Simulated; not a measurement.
Consider NbN.

```
Nb N
1.0
     2.27546   -2.27546    0.00000
     2.27546    2.27546    0.00000
     0.00000    0.00000    4.67425
Nb N
2 2
Direct
  0.50000 0.50000 0.00000
  0.00000 0.00000 0.50000
  0.00000 0.00000 0.00000
  0.50000 0.50000 0.50000
```

Space group I4/mmm; computed pressure about −27 GPa in this cell; PAW files of the earlier set (soft_1).

Method: DFT PBE, scalar-relativistic, plane waves, PAW.

**What will maps of the valence pseudo-density and electron localisation function show?**

Nb–N (2.34 Å): ρ is about 0.41 e/Å³ halfway; the ELF peaks at about 0.80 in the valence shell of N, 0.7 Å from its nucleus, and is about 0.15 at the midpoint; no localised pair shows between them.

**Does the calculation make it a metal, or give it a gap?**

It has no gap at the Fermi level in this calculation; for some compounds with open d or f shells that is a failure of the functional, or of the magnetic order tried, and not a property.

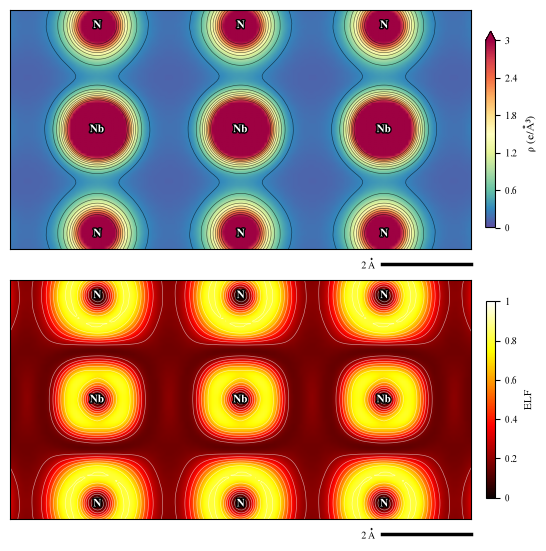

Computed valence pseudo-density and electron localisation function on the (100) plane of the conventional cell, in this order. 

Core electrons are frozen (PAW), and the valence fields are smoothed inside the atomic spheres.

The PBE single point behind this (2 atoms in its input) took 42 s on one thread of Arm Neoverse N1, with a peak memory of 0.54 GiB. Command: `dft run input.yaml --threads 1 --pin off --max-ram 2048MiB --backend cpu --events-out ev --progress --plain --runs-dir out`. The host was shared, and the program was a development build.
